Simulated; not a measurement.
The structure in question:

```xyz
4
Lattice="4.4903 0.0000 0.0000 0.0000 4.4903 0.0000 0.0000 0.0000 6.6404" Properties=species:S:1:pos:R:3 pbc="T T T"
Hg    0.0000    0.0000    0.0000
Te    0.0000    2.2452    1.6601
Hg    2.2452    2.2452    3.3202
Te    2.2452    0.0000    4.9803
```

> Summarise the structure in words.

The stoichiometry is HgTe. Its lattice is body-centred tetragonal, its space group I-4m2 (No. 119). In the cell are 2 Hg, 2 Te, which makes 2 formula units. The polyhedra are HgTe4 tetrahedra; they share corners. Hg is coordinated by four Te in a tetrahedral arrangement at 2.79 Å. Te is linked to four Hg in a tetrahedral arrangement at 2.79 Å. The bonds build a three-dimensional framework.

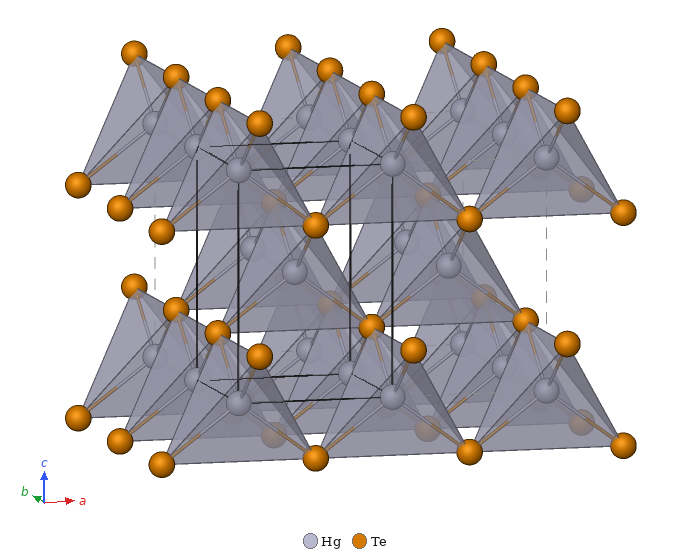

The crystal in a polyhedral representation, seen slightly off an axis. The structure is repeated 2×2×1 times; solid lines mark one conventional unit cell. A few atoms beyond the faces are included. Colours: mercury light grey, tellurium orange.

The model was built from a structure as deposited in the Crystallography Open Database. The cell was then strained or its atoms displaced on purpose. It was run through an electronic-structure code as a DFT input.

At this level of theory the run's own cell isn't at rest (compressed, at 4 GPa), so its distances can differ from those at equilibrium, the more so the softer the solid.

Run time: the PBE single point behind this (2 atoms in its input) took 14 s of wall time on one thread of AMD EPYC 9R45 (Zen 5), with a peak memory of 0.65 GiB. Launch command: `dft run input.yaml --threads 1 --pin off --max-ram 2560MiB --backend cpu --events-out ev --progress --plain --runs-dir out`. The host was shared, so the time is rough. The program was a development build.
